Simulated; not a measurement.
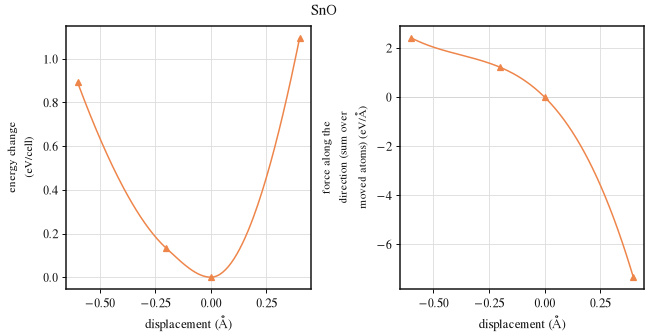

Calculation: one atom of a crystal moved along a line, all else fixed, by plane-wave density functional theory with PAW datasets, free energies less that of the undisturbed cell; scalar-relativistic. Level: PBEsol, no spin polarisation.

- wave cutoff: 420 eV
- k mesh: 10×10×4
- occupations: Gaussian
- smearing width: 0.15 eV
- k shift: (0, 0, 0) (mesh steps)
- start: relaxed
- moved atom: 5
- direction: (−0.6048, −0.6049, 0.5181) (Cartesian unit vector)

The given structure:
```xyz
8
Lattice="2.6905 -2.6905 0.0000 2.6905 2.6905 0.0000 0.0000 0.0000 9.4948" Properties=species:S:1:pos:R:3 pbc="T T T"
Sn    2.6905   -2.6861    9.4935
Sn    2.6905    2.6861    4.7461
Sn    2.6905   -0.0044    2.4415
Sn    2.6905    0.0044    7.1889
O     1.3452    1.3410    3.5938
O     4.0357   -1.3410    8.3412
O     4.0357    1.3410    3.5938
O     1.3452   -1.3410    8.3412
```

**Figure.** Energy change and force along the direction (sum over moved atoms) against displacement for SnO, space group Cmce (No. 64).

The energy rises on both sides of the starting structure, which is therefore the lowest of these points. The energy change is 0.89 eV/cell at displacement −0.6 Å and 1.10 eV/cell at 0.4 Å; the lowest computed point is at displacement 0.0 Å (0.00 eV/cell). The force along the direction (sum over moved atoms) falls from 2.40 eV/Å at displacement −0.6 Å to −7.34 eV/Å at 0.4 Å, and changes sign near 0.0 Å.

Time and hardware: 4 of the runs behind this (PBEsol single point; inputs of 8 atoms) took 45 s to 3.6 min of wall time each, on 2 threads of AMD EPYC (Zen 3) or Intel Xeon at 2.5 GHz (Skylake/Cascade Lake). Launch command: `dft run input.yaml --threads 2 --pin off --max-ram 5120MiB --backend cpu --events-out ev --progress --plain --runs-dir out`. The hosts were shared with other jobs. The program was a development build.
